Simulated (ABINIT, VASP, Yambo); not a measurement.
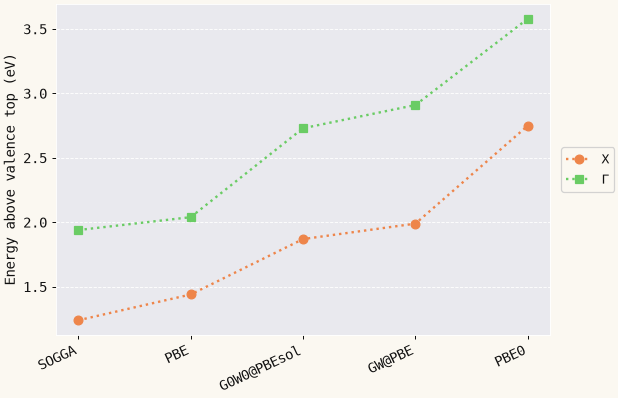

Lowest conduction level at each named k point, counted from the valence-band top at Γ, by several methods on one cell of zincblende AlAs, space group F-43m (No. 216), 2 atoms in the primitive cell; cubic a = 5.661 Å. All runs are without spin-orbit coupling and carry no moments.

### How do the methods rank at X?

From low to high: SOGGA 1.24, PBE 1.44, G0W0@PBEsol 1.87, GW@PBE 1.99, PBE0 2.75 eV.

### Do the methods agree on which of these conduction levels is lowest?

Yes: all put it at X.

| method | program | X (eV) | Γ (eV) |
| --- | --- | --- | --- |
| SOGGA | ABINIT | 1.24 | 1.94 |
| PBE | ABINIT | 1.44 | 2.04 |
| G0W0@PBEsol | Yambo | 1.87 | 2.73 |
| GW@PBE | Yambo | 1.99 | 2.91 |
| PBE0 | VASP | 2.75 | 3.58 |

Settings. SOGGA: JTH PAW PBE v2.0, 8×8×8 k mesh, 544 eV cutoff, Fermi-Dirac smearing of 0.05 eV (ABINIT). PBE: JTH PAW PBE v2.0, 10×10×10 k mesh, 544 eV cutoff, Fermi-Dirac smearing of 0.05 eV (ABINIT 10.8.3 (patched build)). G0W0@PBEsol: PBEsol, PseudoDojo 0.4 SR PBEsol stringent, 4×4×4 k mesh, 1415 eV cutoff, fixed occupations (Yambo 5.3.0), G0W0 with frequency dependence of W plasmon pole, bands in the response 133, bands in the self-energy 133, cutoff of the response matrix 18 Ry and cutoff of exchange and Vxc 104 Ry. GW@PBE: PBE, PseudoDojo 0.4 SR PBE stringent, 4×4×4 k mesh, 1415 eV cutoff, fixed occupations (Yambo), GW with frequency dependence of W plasmon pole, bands in the response 113, bands in the self-energy 113, cutoff of the response matrix 8 Ry and cutoff of exchange and Vxc 104 Ry. PBE0: VASP PAW PBE potentials, release 64 (As, Al), 6×6×6 k mesh, 520 eV cutoff, Gaussian smearing of 0.02 eV (VASP).

These are five of the 40 methods that were run on this cell. Runs that lie over 0.07 eV from the median of the programs for their method weren't drawn. The runs come from different programs and meshes, which adds differences of its own. Spin-orbit coupling is left out, which matters for As. SOGGA and PBE0: the PAW data sets were made with another functional. LDA, GGA and most meta-GGA functionals understate gaps. G0W0@PBEsol and GW@PBE: the k mesh is coarse, so the values aren't converged. GW@PBE: the screening block or the number of bands is too small for a converged GW gap. GW@PBE: between passes the levels were reset to the linearisation about the Kohn-Sham level, since this version mixes two points of expansion; the levels printed in its table differ. PBE0: the k mesh is thin for exact exchange. The GW runs differ in bands or cutoffs. The GW values are at finite bands, cutoffs and mesh, short of the basis limit.

Wall times with 2 atoms in the input: PBE single point in ABINIT, 28 s on one thread; SOGGA band structure in ABINIT, 43 s on one thread. The times give a sense of scale, and aren't a controlled comparison. The hosts were shared, so the times are rough.
